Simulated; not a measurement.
**Co: density, localisation and related maps**

```xyz
4
Lattice="-1.2276 2.1263 0.0000 0.0000 0.0000 -7.9648 -1.2276 -2.1263 0.0000" Properties=species:S:1:pos:R:3 pbc="T T T"
Co    0.0000    0.0000    0.0000
Co   -1.2983   -0.7794   -5.9736
Co    0.0000    0.0000   -3.9824
Co   -1.1569    0.7794   -1.9912
```

Space group P2₁/m; a cell that goes back to a database of computed crystals (as listed there, or changed since), not necessarily the ambient phase; spin-polarised.

The calculation used an electronic-structure code, DFT PBEsol, scalar-relativistic, plane waves, PAW.

Core electrons are frozen (PAW), and the valence fields are smoothed inside the atomic spheres.

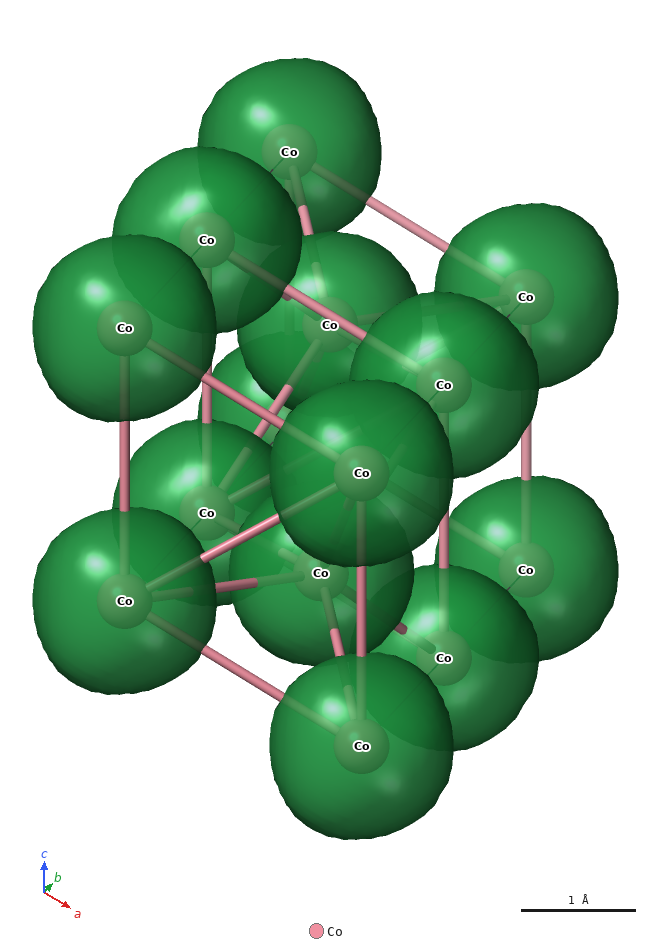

Figure 1. Isosurface of the spin density (up minus down) at +0.1 e/Å³ (green), seen slightly off an axis. Sticks mark near contacts.

> Which atoms carry the moments, and with what signs?

The largest spin moments sit on Co: +1.7 μB (×4) in one cell of 4 atoms: parallel main moments (a ferromagnetic arrangement) in this solution. The cell of the calculation (4 atoms) carries 6.4 μB of net spin moment.

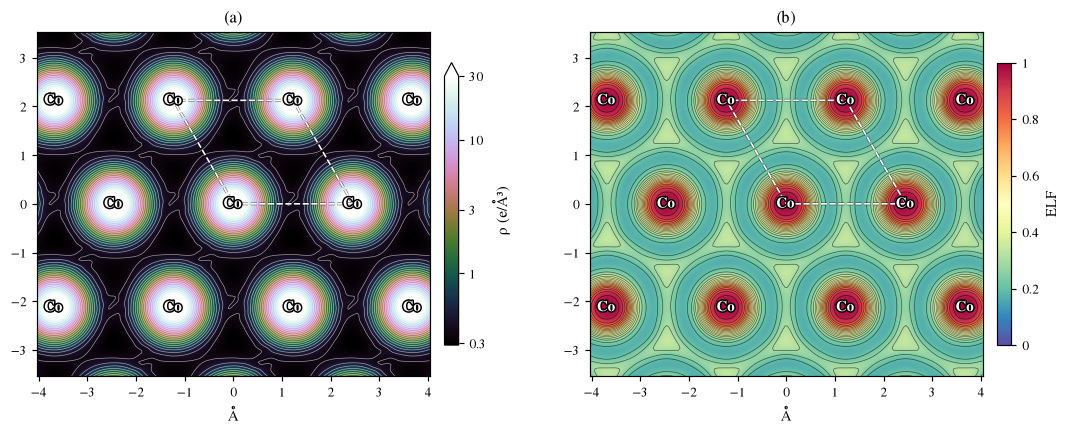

Figure 2. (a) valence pseudo-density; (b) ELF on the (010) plane of the conventional cell.

> Read the bonding off the picture.

Atoms in the plane: Co. Co–Co (2.46 Å): the density is about 0.38 e/Å³ at the midpoint; the ELF is about 0.25 at the midpoint; no localised pair shows between them. Between the atoms the lowest density in this plane is 0.29 e/Å³. The features right at Co lie inside the PAW spheres, where the map follows smoothed inner orbitals and isn't to be read closely.

> Does the calculation give a band gap?

It is gapless in this calculation (a metal or semimetal).

The PBEsol single point behind this (4 atoms in its input) took 71 s of wall time on 2 threads of AMD EPYC 9R45 (Zen 5), with a peak memory of 3 GiB. Launch command: `dft run input.yaml --threads 2 --pin off --max-ram 5120MiB --backend cpu --events-out ev --progress --plain --runs-dir out`. The host was shared, so the time is rough. The program was a development build.
